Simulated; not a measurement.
**Na2PdC2: biaxial against axial strain**

The task, for Na2PdC2: strain the cell in the xy plane and along z independently.

Program: an electronic-structure code. Level of theory: DFT PBE, scalar-relativistic, plane waves, PAW. These are calculated values, not measurements.

### Step 1. Starting point

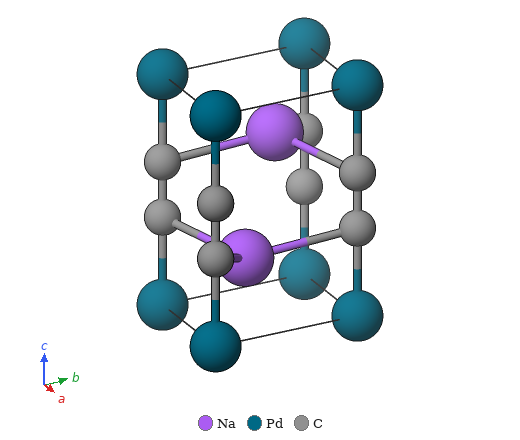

The starting structure, seen slightly off an axis (sodium purple, palladium blue, carbon grey). Atoms on the faces are drawn again on the opposite ones.

Coordinates:

```cif
data_structure
_symmetry_space_group_name_H-M 'P 1'
_symmetry_Int_Tables_number 1
_cell_length_a 4.5121
_cell_length_b 4.5121
_cell_length_c 5.2830
_cell_angle_alpha 90.000
_cell_angle_beta 90.000
_cell_angle_gamma 120.000
_cell_volume 93.15
loop_
_atom_site_label
_atom_site_type_symbol
_atom_site_fract_x
_atom_site_fract_y
_atom_site_fract_z
_atom_site_occupancy
Na1 Na 0.33333 0.66667 0.72010 1
Na2 Na 0.66667 0.33333 0.27990 1
Pd1 Pd 0.00000 0.00000 0.00000 1
C1 C 0.00000 0.00000 0.62008 1
C2 C 0.00000 0.00000 0.37992 1
```

The structure comes from the Materials Project (structure only).

### Step 2. Quick check of gap, pressure and forces

The input, input.yaml:

```yaml
crystal:
  lattice:
    - [4.5120982198, 0.0, 0.0]
    - [-2.2560491099, 3.9075916827, 0.0]
    - [0.0, 0.0, 5.283001]
  atoms:
    - { symbol: Na, position: [0.33333333, 0.66666667, 0.720101] }
    - { symbol: Na, position: [0.66666667, 0.33333333, 0.279899] }
    - { symbol: Pd, position: [0.0, 0.0, 0.0] }
    - { symbol: C, position: [0.0, 0.0, 0.62008] }
    - { symbol: C, position: [0.0, 0.0, 0.37992] }
basis:
  ecutwfc: 420
kpoints:
  mp_grid: { grid: [6, 6, 4] }
hamiltonian:
  xc: pbe
scf:
  occupations: { method: gaussian, width: 0.1 }
output:
  forces: true
  stress: true
  eigenvalues: true
```

Log, shortened:

```text
[...]
SCF converged after 7 iterations
Free energy (F): -10447.439025 eV
[...]
E sigma→0 (E₀):  -10447.439025 eV
Fermi energy:    5.045693 eV
[...]
--- Forces (eV/Å), atoms counted from 1 ---
  atom   1  Na     0.00000000     0.00000000     0.00220680
  atom   2  Na    -0.00000000     0.00000000    -0.00220680
  atom   3  Pd     0.00000000     0.00000000     0.00000000
  atom   4  C     -0.00000000     0.00000000    -0.04971387
  atom   5  C     -0.00000000     0.00000000     0.04971387
[...]
--- Stress (GPa, compression-positive) ---
       -0.051923       0.000000       0.000000
       -0.000000      -0.051923       0.000000
        0.000000       0.000000      -0.973529
  P = ⅓ Tr σ = -0.3591 GPa (-3.591 kbar)
--- Band table (eV; the first three rows and the last of 24) ---
  k-point 0: bands = ["-78.4589", "-46.5752", "-46.5725", "-44.5324", "-44.0466", "-44.0466", "-18.5375", "-18.5063", "-18.4897", "-18.4897", "-18.4762", "-18.4762", "-8.6735", "-0.5691", "-0.3499", "2.3078", "2.3078", "2.6321", "2.7687", "2.7687", "3.4606", "3.4606", "8.8868", "10.5994", [...]
[...]
```

It took 3.9 s on 1 thread of an Arm CPU, shared host; peak memory 0.35 GiB.

The cell is taken as given, not relaxed at this level.

### Step 3. Zero of the scan

The input, input.yaml:

```yaml
crystal:
  lattice:
    - [4.5120982198, 0.0, 0.0]
    - [-2.2560491099, 3.9075916827, 0.0]
    - [0.0, 0.0, 5.283001]
  atoms:
    - { symbol: Na, position: [0.3333333333, 0.6666666667, 0.720101] }
    - { symbol: Na, position: [0.6666666667, 0.3333333333, 0.279899] }
    - { symbol: Pd, position: [0.0, 0.0, 0.0] }
    - { symbol: C, position: [0.0, 0.0, 0.62008] }
    - { symbol: C, position: [0.0, 0.0, 0.37992] }
basis:
  ecutwfc: 420
kpoints:
  mp_grid: { grid: [9, 9, 6] }
hamiltonian:
  xc: pbe
scf:
  occupations: { method: gaussian, width: 0.05 }
output:
  forces: true
  stress: true
  eigenvalues: true
```

Log, shortened:

```text
Warning: RAYON_NUM_THREADS=1 ignored (pool sized by the plan → 1); use --threads N
[...]
Pseudopotentials: kind: paw
Pseudopotential: Na, paw, valence charge 9, recommended cutoff 420 eV (normal), Na.paw
Pseudopotential: Pd, paw, valence charge 18, recommended cutoff 420 eV (normal), Pd.paw
Pseudopotential: C, paw, valence charge 4, recommended cutoff 420 eV (normal), C.paw
Functional definition: PBE
[...]
Crystal: 5 atoms, lattice volume = 93.147 Å³
Basis set: ecut = 420 eV, 1835 PW (Γ), exchange–correlation on 64×64×72 points (8 copies of the dense FFT grid, shifted against one another)
Bands: 27, of which v1, the nominal top of the filled ones, is band 22 counted from 1 (21 counted from 0)
Symmetry: 12 space group operations
Space group: P-3m1 (ITA 164), of the structure as read, at distance tolerance 4.5e-5 Å
k-points: 62 of 486
[...]
SCF iter   1: F=—  HF=-10447.447864 eV  |F-HF|=—  |Δ(HF+E_count)|=         —  Δρ=3.51e-3  dr2=1.25e-2  ethr=1.77e-3  ⟨swp⟩=5.8  Hψ=6792  notcnv=0
[...]
SCF iter   7: F=-10447.448724 eV  HF=-10447.448724 eV  |F-HF|=1.14e-8  |Δ(HF+E_count)|=   1.48e-7  Δρ=2.94e-6  dr2=9.19e-9  ethr=2.27e-10  ⟨swp⟩=5.7  Hψ=6139  notcnv=0
[...]
SCF converged after 7 iterations
Free energy (F): -10447.448724 eV
[...]
E sigma→0 (E₀):  -10447.448724 eV
Fermi energy:    5.095875 eV
[...]
--- Forces (eV/Å), atoms counted from 1 ---
  atom   1  Na     0.00000000     0.00000000     0.00329060
  atom   2  Na     0.00000000     0.00000000    -0.00329060
  atom   3  Pd     0.00000000    -0.00000000     0.00000000
  atom   4  C     -0.00000000     0.00000000     0.02118322
  atom   5  C      0.00000000     0.00000000    -0.02118322
[...]
--- Stress (GPa, compression-positive) ---
       -0.034042       0.000000       0.000000
       -0.000000      -0.034042       0.000000
        0.000000       0.000000      -1.145300
  P = ⅓ Tr σ = -0.4045 GPa (-4.045 kbar)
--- Band table (eV; the first three rows and the last of 62) ---
[... band rows left out ...]
[...]
```

Run time: 7 s. Hardware: 1 thread of an Arm CPU, shared host; peak memory 0.4 GiB.

The reference gives a free energy of -10447.4487 eV, pressure -0.40 GPa, largest force 0.021 eV/Å and gap on the mesh 0.97 eV.

### Step 4. Setting up biaxial against axial strain

The cell is strained by p along both x and y and by q along z, with fractional coordinates fixed.

### Step 5. p = -0.050, q = -0.050

Edit input.yaml of step 3 so:

```diff
@@ -2,5 +2,5 @@
   lattice:
-    - [4.5120982198, 0.0, 0.0]
-    - [-2.2560491099, 3.9075916827, 0.0]
-    - [0.0, 0.0, 5.283001]
+    - [4.2864933088, 0.0, 0.0]
+    - [-2.1432466544, 3.7122120986, 0.0]
+    - [0.0, 0.0, 5.01885095]
   atoms:
```

Log, shortened:

```text
Warning: RAYON_NUM_THREADS=1 ignored (pool sized by the plan → 1); use --threads N
[...]
Pseudopotentials: kind: paw
Pseudopotential: Na, paw, valence charge 9, recommended cutoff 420 eV (normal), Na.paw
Pseudopotential: Pd, paw, valence charge 18, recommended cutoff 420 eV (normal), Pd.paw
Pseudopotential: C, paw, valence charge 4, recommended cutoff 420 eV (normal), C.paw
Functional definition: PBE
[...]
Crystal: 5 atoms, lattice volume = 79.862 Å³
Basis set: ecut = 420 eV, 1523 PW (Γ), exchange–correlation on 60×60×72 points (8 copies of the dense FFT grid, shifted against one another)
Bands: 27, of which v1, the nominal top of the filled ones, is band 22 counted from 1 (21 counted from 0)
Symmetry: 12 space group operations
Space group: P-3m1 (ITA 164), of the structure as read, at distance tolerance 4.3e-5 Å
k-points: 62 of 486
[...]
SCF iter   1: F=—  HF=-10446.962056 eV  |F-HF|=—  |Δ(HF+E_count)|=         —  Δρ=4.30e-3  dr2=9.58e-3  ethr=1.77e-3  ⟨swp⟩=5.8  Hψ=6826  notcnv=0
[...]
SCF iter   7: F=-10446.963735 eV  HF=-10446.963735 eV  |F-HF|=1.60e-8  |Δ(HF+E_count)|=   3.07e-7  Δρ=3.45e-6  dr2=7.34e-9  ethr=2.27e-10  ⟨swp⟩=6.0  Hψ=6714  notcnv=0
[...]
SCF converged after 7 iterations
Free energy (F): -10446.963735 eV
[...]
E sigma→0 (E₀):  -10446.963735 eV
Fermi energy:    6.496657 eV
[...]
--- Forces (eV/Å), atoms counted from 1 ---
  atom   1  Na     0.00000000     0.00000000    -0.09626328
  atom   2  Na     0.00000000    -0.00000000     0.09626328
  atom   3  Pd     0.00000000    -0.00000000     0.00000000
  atom   4  C     -0.00000000     0.00000000     3.66265465
  atom   5  C      0.00000000     0.00000000    -3.66265465
[...]
--- Stress (GPa, compression-positive) ---
        5.390844       0.000000       0.000000
        0.000000       5.390844       0.000000
        0.000000       0.000000      30.817879
  P = ⅓ Tr σ = 13.8665 GPa (138.665 kbar)
--- Band table (eV; the first three rows and the last of 62) ---
[... band rows left out ...]
[...]
```

Wall time 6.6 s (1 thread of an Arm CPU, shared host); peak memory 0.39 GiB.

### Step 6. Point p = -0.050, q = 0.000

Edit input.yaml of step 5 so:

```diff
@@ -4,3 +4,3 @@
     - [-2.1432466544, 3.7122120986, 0.0]
-    - [0.0, 0.0, 5.01885095]
+    - [0.0, 0.0, 5.283001]
   atoms:
```

Log, shortened:

```text
Warning: RAYON_NUM_THREADS=1 ignored (pool sized by the plan → 1); use --threads N
[...]
Pseudopotentials: kind: paw
Pseudopotential: Na, paw, valence charge 9, recommended cutoff 420 eV (normal), Na.paw
Pseudopotential: Pd, paw, valence charge 18, recommended cutoff 420 eV (normal), Pd.paw
Pseudopotential: C, paw, valence charge 4, recommended cutoff 420 eV (normal), C.paw
Functional definition: PBE
[...]
Crystal: 5 atoms, lattice volume = 84.065 Å³
Basis set: ecut = 420 eV, 1607 PW (Γ), exchange–correlation on 60×60×72 points (8 copies of the dense FFT grid, shifted against one another)
Bands: 27, of which v1, the nominal top of the filled ones, is band 22 counted from 1 (21 counted from 0)
Symmetry: 12 space group operations
Space group: P-3m1 (ITA 164), of the structure as read, at distance tolerance 4.4e-5 Å
k-points: 62 of 486
[...]
SCF iter   1: F=—  HF=-10447.342881 eV  |F-HF|=—  |Δ(HF+E_count)|=         —  Δρ=5.23e-3  dr2=2.46e-2  ethr=1.77e-3  ⟨swp⟩=6.0  Hψ=6819  notcnv=0
[...]
SCF iter   7: F=-10447.341199 eV  HF=-10447.341199 eV  |F-HF|=5.69e-10  |Δ(HF+E_count)|=   9.58e-8  Δρ=3.38e-6  dr2=7.96e-9  ethr=2.27e-10  ⟨swp⟩=5.2  Hψ=5860  notcnv=0
[...]
SCF converged after 7 iterations
Free energy (F): -10447.341199 eV
[...]
E sigma→0 (E₀):  -10447.341199 eV
Fermi energy:    5.950327 eV
[...]
--- Forces (eV/Å), atoms counted from 1 ---
  atom   1  Na    -0.00000000     0.00000000    -0.05846728
  atom   2  Na     0.00000000    -0.00000000     0.05846728
  atom   3  Pd    -0.00000000     0.00000000     0.00000000
  atom   4  C     -0.00000000    -0.00000000    -0.31859070
  atom   5  C      0.00000000     0.00000000     0.31859070
[...]
--- Stress (GPa, compression-positive) ---
        4.216321       0.000000       0.000000
       -0.000000       4.216321      -0.000000
        0.000000       0.000000       0.206030
  P = ⅓ Tr σ = 2.8796 GPa (28.796 kbar)
--- Band table (eV; the first three rows and the last of 62) ---
[... band rows left out ...]
[...]
```

Wall time 7.5 s (1 thread of an Arm CPU, shared host); peak memory 0.39 GiB.

### Step 7. p = -0.050, q = 0.050

Edit input.yaml of step 6 so:

```diff
@@ -4,3 +4,3 @@
     - [-2.1432466544, 3.7122120986, 0.0]
-    - [0.0, 0.0, 5.283001]
+    - [0.0, 0.0, 5.54715105]
   atoms:
```

Log, shortened:

```text
Warning: RAYON_NUM_THREADS=1 ignored (pool sized by the plan → 1); use --threads N
[...]
Pseudopotentials: kind: paw
Pseudopotential: Na, paw, valence charge 9, recommended cutoff 420 eV (normal), Na.paw
Pseudopotential: Pd, paw, valence charge 18, recommended cutoff 420 eV (normal), Pd.paw
Pseudopotential: C, paw, valence charge 4, recommended cutoff 420 eV (normal), C.paw
Functional definition: PBE
[...]
Crystal: 5 atoms, lattice volume = 88.268 Å³
Basis set: ecut = 420 eV, 1729 PW (Γ), exchange–correlation on 60×60×80 points (8 copies of the dense FFT grid, shifted against one another)
Bands: 27, of which v1, the nominal top of the filled ones, is band 22 counted from 1 (21 counted from 0)
Symmetry: 12 space group operations
Space group: P-3m1 (ITA 164), of the structure as read, at distance tolerance 4.5e-5 Å
k-points: 62 of 486
[...]
SCF iter   1: F=—  HF=-10447.080620 eV  |F-HF|=—  |Δ(HF+E_count)|=         —  Δρ=6.70e-3  dr2=5.41e-2  ethr=1.77e-3  ⟨swp⟩=5.8  Hψ=6772  notcnv=0
[...]
SCF iter   7: F=-10447.073117 eV  HF=-10447.073117 eV  |F-HF|=2.53e-10  |Δ(HF+E_count)|=   9.39e-8  Δρ=2.35e-6  dr2=6.84e-9  ethr=2.27e-10  ⟨swp⟩=4.9  Hψ=5619  notcnv=0
[...]
SCF converged after 7 iterations
Free energy (F): -10447.073117 eV
[...]
E sigma→0 (E₀):  -10447.073117 eV
Fermi energy:    5.484339 eV
[...]
--- Forces (eV/Å), atoms counted from 1 ---
  atom   1  Na     0.00000000     0.00000000    -0.04360067
  atom   2  Na     0.00000000    -0.00000000     0.04360067
  atom   3  Pd    -0.00000000     0.00000000     0.00000000
  atom   4  C     -0.00000000    -0.00000000    -3.25114420
  atom   5  C      0.00000000     0.00000000     3.25114420
[...]
--- Stress (GPa, compression-positive) ---
        3.261194       0.000000      -0.000000
        0.000000       3.261194      -0.000000
       -0.000000       0.000000     -19.087183
  P = ⅓ Tr σ = -4.1883 GPa (-41.883 kbar)
--- Band table (eV; the first three rows and the last of 62) ---
[... band rows left out ...]
[...]
```

Wall time 7.9 s (1 thread of an Arm CPU, shared host); peak memory 0.4 GiB.

### Step 8. At p = 0.000, q = -0.050

Edit input.yaml of step 7 so:

```diff
@@ -2,5 +2,5 @@
   lattice:
-    - [4.2864933088, 0.0, 0.0]
-    - [-2.1432466544, 3.7122120986, 0.0]
-    - [0.0, 0.0, 5.54715105]
+    - [4.5120982198, 0.0, 0.0]
+    - [-2.2560491099, 3.9075916827, 0.0]
+    - [0.0, 0.0, 5.01885095]
   atoms:
```

Log, shortened:

```text
[...]
SCF converged after 6 iterations
Free energy (F): -10447.112866 eV
[...]
E sigma→0 (E₀):  -10447.112866 eV
Fermi energy:    5.640333 eV
[...]
--- Forces (eV/Å), atoms counted from 1 ---
  atom   1  Na     0.00000000    -0.00000000    -0.01622999
  atom   2  Na     0.00000000     0.00000000     0.01622999
  atom   3  Pd     0.00000000    -0.00000000     0.00000000
  atom   4  C      0.00000000     0.00000000     4.03601150
  atom   5  C      0.00000000     0.00000000    -4.03601150
[...]
--- Stress (GPa, compression-positive) ---
        0.582564      -0.000000       0.000000
        0.000000       0.582564       0.000000
        0.000000       0.000000      26.276853
  P = ⅓ Tr σ = 9.1473 GPa (91.473 kbar)
--- Band table (eV; the first three rows and the last of 62) ---
  k-point 0: bands = ["-78.1508", "-46.1128", "-46.1090", "-44.3012", "-43.7157", "-43.7157", "-18.0796", "-18.0427", "-18.0300", "-18.0300", "-18.0117", "-18.0117", "-8.5759", "-0.6281", "0.4274", "2.4760", "2.4760", "2.9235", "2.9235", "2.9411", "3.7926", "3.7926", "9.5701", "11.8698", [...]
[...]
```

Wall time 7.7 s (1 thread of an Arm CPU, shared host); peak memory 0.4 GiB.

(Continued in part 2 of 2.)

Hardware for the timed runs behind this: 1 to 2 threads of Arm Neoverse N1 (where recorded). Some machines were shared, and the program was a development build.
